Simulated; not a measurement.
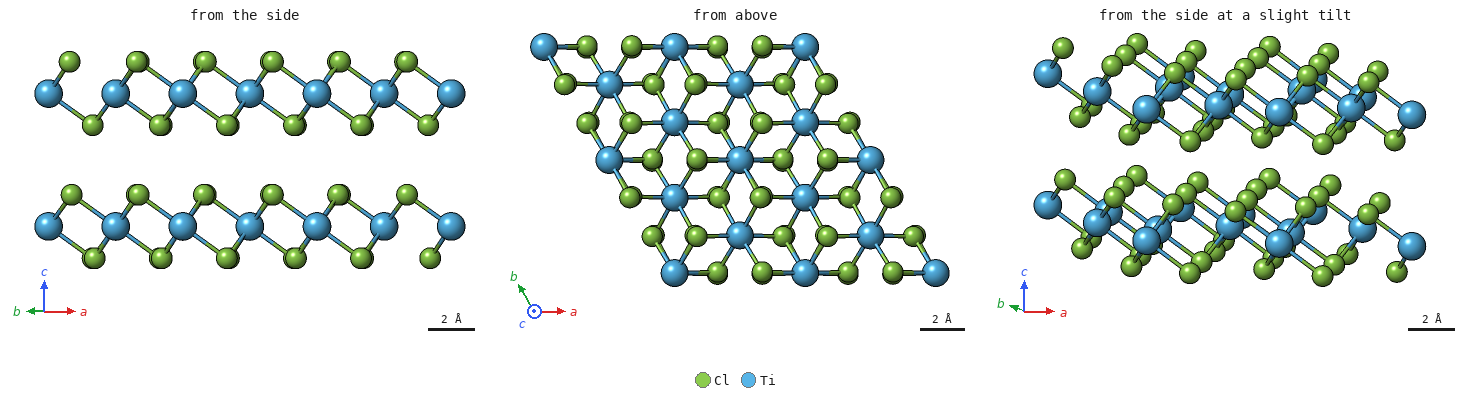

A ball-and-stick picture of a periodic slab, seen from the side, from above and from the side at a slight tilt. The surface normal points up in side views; the vacuum is left out. 2×2 cells are drawn in the plane, with atoms at the edges repeated.

The cell holds 4 Ti, 12 Cl. The slab was cut from bulk TiCl3 (R-3).

> Which atoms form the outer planes?

The top face ends in Cl, the bottom face in Cl. The two faces are alike.

> What is the slab's thickness, atom centre to atom centre?

About 9 Å from the lowest to the highest atom.

> Name the atomic layers in order from the top face down.

Six planes: Cl / Ti / Cl / Cl / Ti / Cl.

> What is the orientation of the surface?

(0 0 1).

Run with DFT PBE+D3(BJ), scalar-relativistic, plane waves, PAW and these settings: plane waves up to 420 eV, the zone sampled with 6×6×1 points, Gaussian smearing of 0.1 eV, collinear spins.

> Work functions?

5.21 eV on both faces.

Provenance: a structure based on an entry of the Crystallography Open Database, from which, or from its relaxed cell, a slab was cut. The atoms were relaxed in a fixed cell with DFT PBE+D3(BJ), scalar-relativistic, plane waves, PAW.

The PBE+D3(BJ) relaxation behind this (16 atoms in its input) took 1.7 min of wall time on 2 threads of Arm Neoverse V2, with a peak memory of 1.5 GiB. Launch command: `dft run input.yaml --threads 2 --pin off --max-ram 5120MiB --backend cpu --events-out ev --progress --plain --runs-dir out`. The host was shared, and the program was a development build.
